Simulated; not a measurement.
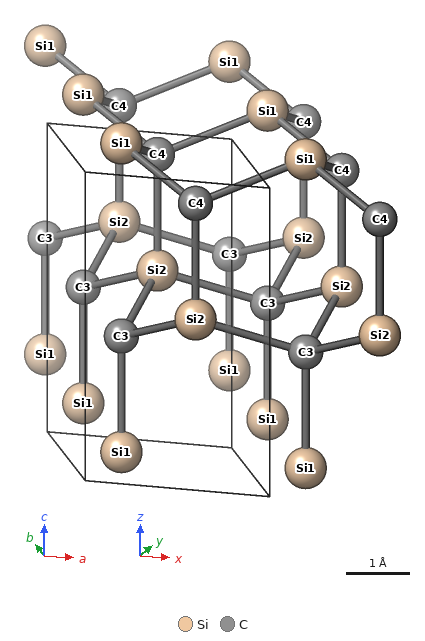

A scan of a crystal of SiC (P6_3mc): the cell is strained in shear in the xz plane, with the atoms kept at their fractional coordinates. x, y and z are the Cartesian axes of the input. The picture shows the reference cell. Style: ball-and-stick. Shown: the cell of the calculation, repeated 2 × 3 × 1 with one cell outlined, slightly off an axis.

Theory: DFT PBE, scalar-relativistic, plane waves, PAW. (plane-wave cutoff 420 eV; k-point mesh 12 × 12 × 6; occupations gaussian; smearing width 0.05 eV; no spin polarisation). Energies (free energies at the smearing named) are counted from the relaxed crystal.

Input
```yaml
crystal:
  lattice:
    - [3.0919867344, 0.0, 0.0]
    - [-1.5459933672, 2.6777390602, 0.0]
    - [0.0, 0.0, 5.0737646004]
  atoms:
    - { symbol: Si, position: [0.3333333333, 0.6666666667, 0.0045636718] }
    - { symbol: Si, position: [0.6666666667, 0.3333333333, 0.5045636718] }
    - { symbol: C, position: [0.3333333333, 0.6666666667, 0.3804363282] }
    - { symbol: C, position: [0.6666666667, 0.3333333333, 0.8804363282] }
basis:
  ecutwfc: 420
kpoints:
  mp_grid: { grid: [12, 12, 6] }
hamiltonian:
  xc: pbe
scf:
  occupations: { method: gaussian, width: 0.05 }
output:
  forces: true
  stress: true
  eigenvalues: true
  write_density: true
  write_potential: true
  elf: true
  volumetric_format: npy
```

Command:
```bash
dft run input.yaml --threads 1 --pin off --max-ram 2560MiB --backend cpu --events-out ev --progress --plain --runs-dir out
```

### What energies does the calculation give (the strain: −0.0200, −0.0150, −0.0100, −0.0050, 0.0000, 0.0025, 0.0050, 0.0075, 0.0100, 0.0125, 0.0150, 0.0175, 0.0200)?

```csv
engineering shear strain,ΔE (meV/atom)
−0.0200,2.13
−0.0150,1.20
−0.0100,0.53
−0.0050,0.13
0.0000,0.00
0.0025,0.03
0.0050,0.13
0.0075,0.29
0.0100,0.53
0.0125,0.83
0.0150,1.20
0.0175,1.63
0.0200,2.13
```

Points that are alike by symmetry were computed once.

The lowest computed point lies at the strain 0.00 (0.00 meV/atom). The end points stand at 2.13 meV/atom (−0.02) and 2.13 meV/atom (0.02). The curvature at zero strain, (1/V) d²E/dε², is about 160 GPa; it is C₅₅ with clamped ions. The distortion takes the space group from P6_3mc to Cc. At the strain −0.02 the cell of the drawing goes α 90.0° → 89.4°, β 90.0° → 91.1°.

As a plot (hollow markers are points alike by symmetry):

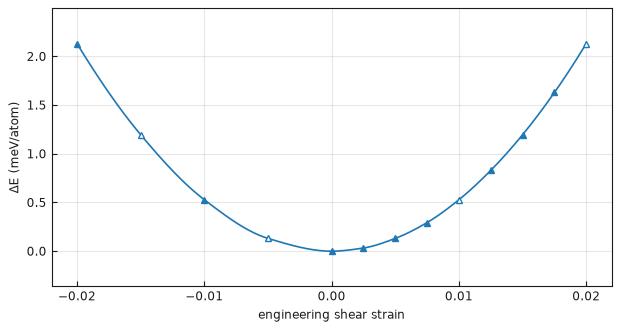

Time and hardware: 9 of the runs behind this (PBE single point; inputs of 4 atoms) needed 5.4 to 17 s of wall time each (median 12 s), on one thread of Intel Xeon Platinum 8259CL (Skylake/Cascade Lake). The hosts were shared, and the program was a development build.
